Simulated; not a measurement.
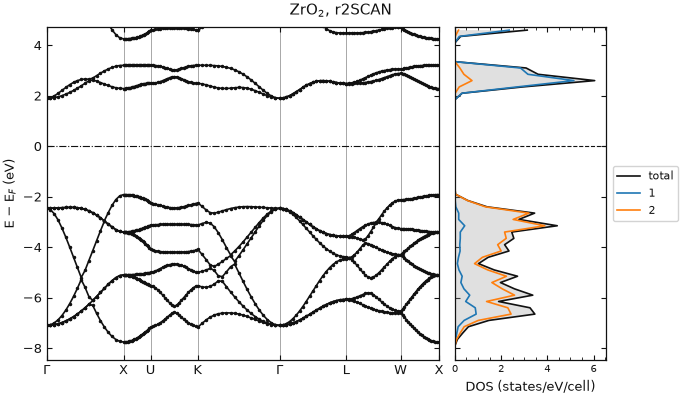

Band structure and density of states. Energies are counted from the Fermi level. The path runs straight from each named point to the next. The partial curves are projected on Löwdin-orthogonalised atomic shells.

The material is ZrO₂, space group Fm-3m, 3 atoms in the cell; a = 3.63 Å, b = 3.63 Å, c = 3.63 Å, α = 60.00°, β = 60.00°, γ = 60.00°.

DFT with r2SCAN, PAW plane waves, no spin polarisation, 10×10×10 k mesh, Fermi-Dirac smearing of 0.028 eV.

**Assign each number in the legend. The candidates: O 2p, Zr 4d.**

1 is Zr 4d; 2 is O 2p.

**What does the band structure say about the gap?**

A wide-gap semiconductor or insulator. The gap along this path is 3.81 eV and indirect, from the valence-band top at X to the conduction-band bottom at Γ; the smallest direct gap is 4.20 eV, at X.

The cell is at −6 GPa in this functional.

Timing: the run behind this (3 atoms in its input) took 31 s of wall time on one thread of Arm Neoverse N1, with a peak memory of 0.43 GiB. The host was shared, so the time is rough. The program was a development build.
